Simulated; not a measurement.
Geometry relaxation of LiZn

The run: geometry relaxation of LiZn (Fd-3m, 4 atoms in the cell). Method and program: DFT PBEsol, scalar-relativistic, plane waves, PAW, no spin polarisation.

The structure derives from an entry of the Crystallography Open Database. Figures and captions count atoms from 1; the log counts them from 0 in places.

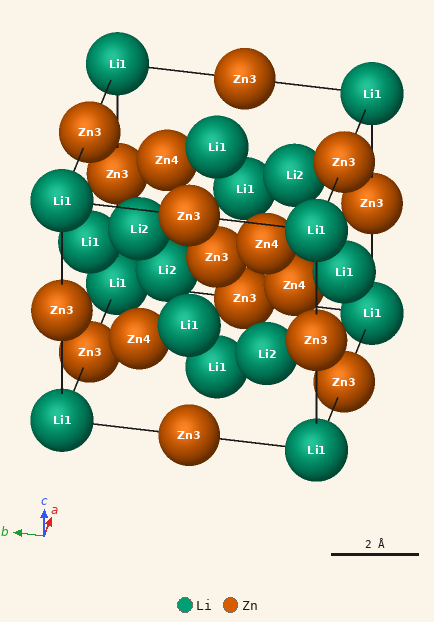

**Figure 1.** The structure as given in the input (spheres-only view of the cell 4 times as large as that of the calculation, set on its symmetry axes, seen at an oblique angle; atoms are numbered from 1 in the order of the input). An atom can appear more than once, as a periodic image.

Results in brief:

| quantity | value |
| --- | --- |
| outcome | converged |
| space group (tolerance 0.01 Å) | Fd-3m (227) |
| electrons treated | 30 |
| free energy | −6968.6045 eV |
| Fermi energy | 6.895 eV |
| gap on the k-point mesh | none (metallic) |
| pressure | 0.00 GPa |
| final volume | 55.49 Å³ |
| largest force (length of the vector) at the end | under 0.001 eV/Å |
| final cell | a = 4.281 Å, b = 4.281 Å, c = 4.281 Å, α = 60.00°, β = 60.00°, γ = 60.00° |
| hardware | 1 thread of Arm Neoverse V1, 24 GiB of memory available, shared host |
| wall time | 11 s |
| peak memory | 0.37 GiB |

The input:
```yaml
crystal:
  lattice:
    - [0.0, 3.0273159243, 3.0273159243]
    - [3.0273159243, 0.0, 3.0273159243]
    - [3.0273159243, 3.0273159243, 0.0]
  atoms:
    - { symbol: Li, position: [0.0, 0.0, 0.0] }
    - { symbol: Li, position: [0.25, 0.25, 0.25] }
    - { symbol: Zn, position: [0.5, 0.5, 0.5] }
    - { symbol: Zn, position: [0.75, 0.75, 0.75] }
basis:
  ecutwfc: 420
kpoints:
  mp_grid: { grid: [12, 12, 12] }
hamiltonian:
  xc: pbesol
scf:
  occupations: { method: gaussian, width: 0.1 }
output:
  forces: true
  stress: true
  eigenvalues: true
  write_density: true
  write_potential: true
  elf: true
  volumetric_format: npy
relax:
  adjacent_minimum: "off"
  f_tol: 0.005
  max_steps: 80
  cell: { stress_tol: 0.05 }
```

Run as:
```bash
dft run input.yaml --threads 1 --pin off --max-ram 2560MiB --backend cpu --events-out ev --progress --plain --runs-dir out
```

Output:
```
Engine: dft, aarch64-unknown-linux-gnu
Pseudopotentials: kind: paw
Pseudopotential: Li, paw, valence charge 3, recommended cutoff 420 eV (normal), Li.paw
Pseudopotential: Zn, paw, valence charge 12, recommended cutoff 420 eV (normal), Zn.paw
Functional definition: PBEsol
  exchange = pbesol_x
  correlation = pbesol_c
Crystal: 4 atoms, lattice volume = 55.489 Å³
Basis set: ecut = 420 eV, 1067 PW (Γ), exchange–correlation on 60×60×60 points (8 copies of the dense FFT grid, shifted against one another)
Bands: 19, of which v1, the nominal top of the filled ones, is band 15 counted from 1 (14 counted from 0)
Symmetry: 48 space group operations
Space group: Fd-3m (ITA 227), of the structure as read, at distance tolerance 3.8e-5 Å
k-points: 72 of 1728
Non-local potential: Li, projectors of the file, l = 0: 3, l = 1: 2, l = 2: 1
Non-local potential: Zn, projectors of the file, l = 0: 2, l = 1: 2, l = 2: 3, l = 3: 1
PAW form: soft (Blöchl's): semilocal exchange-correlation on the pseudo side does not see the compensation charge
PAW frozen core: Zn, regenerated for the run's functional, and the local potential with it (the file was generated under x = pbe(κ = 0.804, μ = 0.2195149727645171), c = pbe(β = 0.06672455060314922))
PAW one-centre angular grid: Li, 110 points (default); XC on 64 Gauss nodes
PAW one-centre angular grid: Zn, 590 points (default); XC on 64 Gauss nodes
Initial density: superposition of atomic densities (neutral atoms: chi_scale 0, normalization atom), corrected by the library's trained network
Initial wavefunctions: pseudopotential atomic-orbital guess
Functional: x = pbesol(κ = 0.804, μ = 0.12345679012345678), c = pbesol(β = 0.046)
SCF iter   1: F=—  HF=-6968.608306 eV  |F-HF|=—  |Δ(HF+E_count)|=         —  Δρ=2.37e-3  dr2=1.16e-3  ethr=1.77e-3  ⟨swp⟩=5.6  Hψ=6244  notcnv=0
preconditioner: auto → Kerker (q_TF=auto, 2.463 Å⁻¹)  [metal: Δε(μ)=0.023 eV  Ē_g=10.061 eV  σ=0.100 eV  W_gap=0.13  n_scr=14 (ndim 8)  ℏωp=25.4 eV  f_vac=0.000  D(μ)=1.49/eV (n_scr^D=14)]
SCF iter   2: F=—  HF=-6968.604784 eV  |F-HF|=—  |Δ(HF+E_count)|=   3.52e-3  Δρ=9.19e-4  dr2=1.79e-4  ethr=3.88e-6  ⟨swp⟩=2.0  Hψ=2975  notcnv=0
SCF iter   3: F=—  HF=-6968.604551 eV  |F-HF|=—  |Δ(HF+E_count)|=   2.33e-4  Δρ=4.05e-4  dr2=4.34e-5  ethr=5.96e-7  ⟨swp⟩=2.0  Hψ=2334  notcnv=0
SCF iter   4: F=—  HF=-6968.604538 eV  |F-HF|=—  |Δ(HF+E_count)|=   1.37e-5  Δρ=1.17e-4  dr2=3.86e-6  ethr=1.45e-7  ⟨swp⟩=2.0  Hψ=2263  notcnv=0
SCF iter   5: F=—  HF=-6968.604537 eV  |F-HF|=—  |Δ(HF+E_count)|=   9.86e-7  Δρ=4.00e-5  dr2=5.42e-7  ethr=1.29e-8  ⟨swp⟩=2.0  Hψ=2239  notcnv=0
SCF iter   6: F=—  HF=-6968.604537 eV  |F-HF|=—  |Δ(HF+E_count)|=   5.09e-7  Δρ=2.62e-5  dr2=2.44e-7  ethr=3.33e-10  ⟨swp⟩=9.5  Hψ=9958  notcnv=0
SCF iter   7: F=-6968.604537 eV  HF=-6968.604537 eV  |F-HF|=6.97e-9  |Δ(HF+E_count)|=   5.23e-8  Δρ=3.04e-6  dr2=6.33e-9  ethr=3.33e-10  ⟨swp⟩=5.8  Hψ=8700  notcnv=0
SCF 1 converged in 7 iterations: F = -6968.604537 eV  dr2 = 6.33e-9
  greatest PAW one-centre occupation: 1.000 electrons in one spin orbital (limit 2), on the Li atom at site 1 (counted from 0), in its partial waves of l = 0
relax step   1: F+E_penalty+E_count = -6968.60453710 eV  Δ(F+E_penalty+E_count) = +0.000e0 eV  max|allowed force component| = 1.359e-17 eV/Å  Δτ_max = 0.0000 Å  P = -0.002 GPa  Ω = 55.489 Å³  (7 SCF iters, dr2 threshold 1.00e-7 eV, accepted)
Initial density: handed on by an earlier stage of this run
Initial wavefunctions: pseudopotential atomic-orbital guess (no wavefunctions were taken with the density)
iter 1 solved again at ethr=1.03e-6 eV; its pass at ethr=3.10e-3 eV (dr2=3.08e-4 eV) is discarded
SCF iter   1: F=—  HF=-6968.604539 eV  |F-HF|=—  |Δ(HF+E_count)|=         —  Δρ=3.20e-6  dr2=4.26e-9  ethr=1.03e-6  ⟨swp⟩=2.1  Hψ=8975  notcnv=0
eigensolver tolerance schedule: the retry pair's looser diagonalisation over-reported the residual by 72287.08 of it (diagonalisation noise at an unbounded share of the residual, at the tolerance the schedule requests for it); recorded, not acted on — ethr = c·dr2/N_el stays at c = 1.0e-1
preconditioner: auto → Kerker (q_TF=auto, 2.463 Å⁻¹)  [metal: Δε(μ)=0.024 eV  Ē_g=10.094 eV  σ=0.100 eV  W_gap=0.13  n_scr=14 (ndim 8)  ℏωp=25.4 eV  f_vac=0.000  D(μ)=1.49/eV (n_scr^D=14)]
SCF iter   2: F=—  HF=-6968.604537 eV  |F-HF|=—  |Δ(HF+E_count)|=   1.41e-6  Δρ=1.52e-6  dr2=1.94e-9  ethr=1.42e-11  ⟨swp⟩=3.4  Hψ=3462  notcnv=0
SCF iter   3: F=—  HF=-6968.604537 eV  |F-HF|=—  |Δ(HF+E_count)|=  4.88e-10  Δρ=1.20e-6  dr2=1.06e-9  ethr=6.47e-12  ⟨swp⟩=1.4  Hψ=1644  notcnv=0
SCF iter   4: F=—  HF=-6968.604537 eV  |F-HF|=—  |Δ(HF+E_count)|=  1.90e-10  Δρ=6.90e-7  dr2=4.12e-10  ethr=3.53e-12  ⟨swp⟩=2.0  Hψ=2134  notcnv=0
SCF iter   5: F=—  HF=-6968.604537 eV  |F-HF|=—  |Δ(HF+E_count)|=  1.40e-10  Δρ=3.28e-7  dr2=4.02e-11  ethr=1.37e-12  ⟨swp⟩=2.0  Hψ=2439  notcnv=0
SCF iter   6: F=-6968.604537 eV  HF=-6968.604537 eV  |F-HF|=1.82e-12  |Δ(HF+E_count)|=  3.27e-11  Δρ=5.89e-8  dr2=1.57e-12  ethr=1.00e-12  ⟨swp⟩=5.5  Hψ=5984  notcnv=0
SCF 2 converged in 6 iterations: F = -6968.604537 eV  dr2 = 1.57e-12
relax step   2: F+E_penalty+E_count = -6968.60453711 eV  Δ(F+E_penalty+E_count) = -4.687e-9 eV  max|allowed force component| = 6.361e-17 eV/Å  Δτ_max = 0.0000 Å  P = -0.002 GPa  Ω = 55.489 Å³  stress off target by 1.73e-3 GPa  SCF on the basis re-selected at this cell (its energy is not comparable with the rows above)  (6 SCF iters)
```

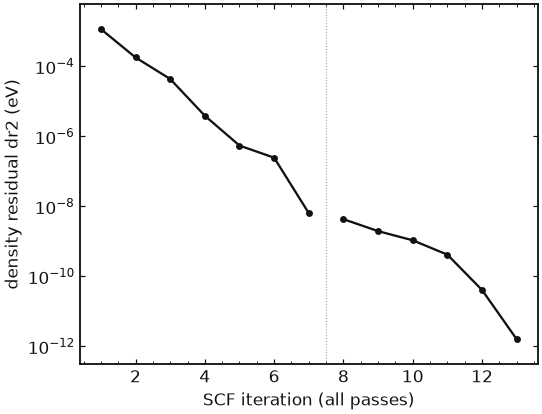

**Figure 2.** Convergence of the self-consistent field: density residual dr2 against the SCF iteration. The dotted lines part the SCF passes of the relaxation: geometry steps, rejected trials and re-solves on a re-selected basis. The passes take 7 and 6 iterations.

```
basis re-selected at this cell: Δ(F+E_penalty+E_count) = -4.687e-9 eV, ΔP = -0.000 GPa vs the last step (what re-selecting the basis moved, of the pressure what is left beyond the Pulay correction that the steps carried, after the strain that the cell walked since its last selection, with what the two solves' SCF thresholds leave and, on support functions, any second-order correction that the steps lacked; it is no measure of the basis error at this ecutwfc). This SCF's stress stands 1.73e-3 GPa from its target on what of the cell is left free (relax.cell.stress_tol is 5.00e-2 GPa) and its largest allowed force component is 6.36e-17 eV/Å (relax.f_tol is 5.00e-3 eV/Å): within both
SCF converged after 6 iterations
Free energy (F): -6968.604537 eV
Harris-Foulkes:  -6968.604537 eV  (|F-HF|=1.82e-12)
Internal energy: -6968.597083 eV  (E = F + TS)
E sigma→0 (E₀):  -6968.600810 eV
Entropy (-TS):   -0.007455 eV (-1.864 meV/atom)
Fermi energy:    6.895354 eV
--- Per-component energies (eV) ---
  E_band       = -134.051111
  E_kinetic    = 307.966313
  E_local      = -3822.292947  (includes V_loc(G=0)·N_el)
  E_nonlocal   = 1153.783978
  E_hartree    = 1580.722078
  E_xc         = -294.864251
  E_vxc        = -135.375192  (∫ρ·V_xc dr)
  E_paw        = -3611.447534  (= ΣΔE_a)
  E_vpaw       = -799.576853  (= ΣTr[D̂ρ^β])
  E_aug_tail   = -0.000616  (compensation charges beyond the density's cutoff)
  E_ewald      = -2284.058815
  E_core_change = 1.594710  (= ΣΔE_core)
  E_smearing   = -0.007455  (= −TS)
  E_closure    = -0.000000  (closes the sum)
  Σ components = -6968.604537   (vs F -6968.604537, Δ=0.00e0)
--- Forces (eV/Å), atoms counted from 1 ---
  atom   1  Li     0.00000000     0.00000000    -0.00000000
  atom   2  Li     0.00000000    -0.00000000     0.00000000
  atom   3  Zn    -0.00000000     0.00000000     0.00000000
  atom   4  Zn     0.00000000     0.00000000     0.00000000
  max |Σ_I F_I| component: 4.16e-17 eV/Å
--- Stress (GPa, compression-positive) ---
       -0.001733      -0.000000       0.000000
        0.000000      -0.001733      -0.000000
       -0.000000       0.000000      -0.001733
  P = ⅓ Tr σ = -0.0017 GPa (-0.017 kbar)
--- Band table (eV; the first three rows and the last of 72) ---
  k-point 0: bands = ["-38.3167", "-38.2484", "-0.9976", "-0.4533", "-0.4533", "-0.4533", "-0.4334", "-0.4334", "-0.0077", "-0.0077", "-0.0077", "0.2144", "0.2144", "10.4708", "10.4708", "10.4708", "10.5910", "10.5910", "10.5910"]
  k-point 1: bands = ["-38.3158", "-38.2493", "-0.9358", "-0.4792", "-0.4792", "-0.4500", "-0.4015", "-0.4015", "-0.0094", "-0.0094", "-0.0023", "0.2149", "0.2149", "8.9457", "9.8799", "9.8799", "11.3094", "11.3094", "11.4067"]
  k-point 2: bands = ["-38.3132", "-38.2517", "-0.7675", "-0.5005", "-0.5005", "-0.4403", "-0.3662", "-0.3662", "-0.0102", "-0.0102", "0.0314", "0.2151", "0.2151", "7.3582", "9.3823", "9.3823", "11.3071", "11.8273", "11.8273"]
  k-point 71: bands = ["-38.2821", "-38.2821", "-0.5515", "-0.5515", "-0.3444", "-0.3444", "-0.1702", "-0.1702", "-0.0908", "-0.0908", "0.2683", "0.2683", "2.8333", "2.8333", "5.3258", "5.3258", "11.9474", "11.9474", "13.5960"]
--- Relaxed structure (1 steps of the walk, 1 accepted, 1 SCFs on fresh bases) ---
  F+E_penalty+E_count = -6968.60453711 eV   max|allowed force component| = 6.361e-17 eV/Å   (the final SCF, on the basis selected at the relaxed cell)
  cell:  # Å, volume = 55.4885 Å³
    - [0.0, 3.0273159243, 3.0273159243]
    - [3.0273159243, 0.0, 3.0273159243]
    - [3.0273159243, 3.0273159243, 0.0]
  atoms:
    - { symbol: Li, position: [0.0, 0.0, 0.0] }
    - { symbol: Li, position: [0.25, 0.25, 0.25] }
    - { symbol: Zn, position: [0.5, 0.5, 0.5] }
    - { symbol: Zn, position: [0.75, 0.75, 0.75] }
```

Trajectory as extended XYZ (Å, eV, eV/Å), 2 frames, from step=1 to step=2:
```
4
Lattice="0.0000 3.0273 3.0273 3.0273 0.0000 3.0273 3.0273 3.0273 0.0000" Properties=species:S:1:pos:R:3:forces:R:3 step=1 energy=-6968.60454 pressure_GPa=-0.00
Li    0.0000    0.0000    0.0000    0.0000   0.0000   0.0000
Li    1.5137    1.5137    1.5137    0.0000   0.0000   0.0000
Zn    3.0273    3.0273    3.0273    0.0000   0.0000   0.0000
Zn    4.5410    4.5410    4.5410    0.0000   0.0000   0.0000
4
Lattice="0.0000 3.0273 3.0273 3.0273 0.0000 3.0273 3.0273 3.0273 0.0000" Properties=species:S:1:pos:R:3:forces:R:3 step=2 energy=-6968.60454 pressure_GPa=-0.00
Li    0.0000    0.0000    0.0000    0.0000   0.0000   0.0000
Li    1.5137    1.5137    1.5137    0.0000   0.0000   0.0000
Zn    3.0273    3.0273    3.0273    0.0000   0.0000   0.0000
Zn    4.5410    4.5410    4.5410    0.0000   0.0000   0.0000
```

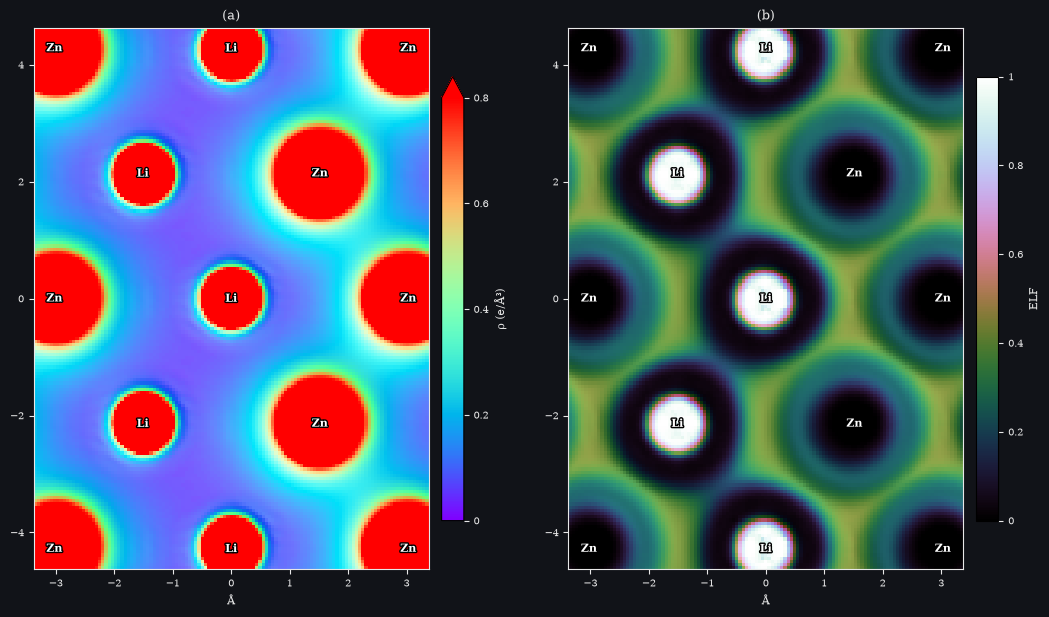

**Figure 3.** (a) valence pseudo-density; (b) ELF on the (011) plane of the conventional cell. The section cuts through Li and Zn sites. Li–Li (2.62 Å): ρ is about 0.06 e/Å³ halfway; the ELF is about 0.20 at the midpoint (no localised pair between them). Li–Zn (2.62 Å): the density is about 0.16 e/Å³ at the midpoint; the ELF is about 0.35 at the midpoint; no localised pair between them. Zn–Zn (2.62 Å): the density is about 0.26 e/Å³ at the midpoint; the ELF is about 0.35 at the midpoint; no shared electron pair. Away from the nuclei the density in this plane falls to 0.06 e/Å³ at its lowest. The strong features right at Li lie inside the PAW spheres (semicore, d or f shells) and say nothing about bonding. In a PAW calculation such maps are meaningful between the atoms, not at the nuclei.
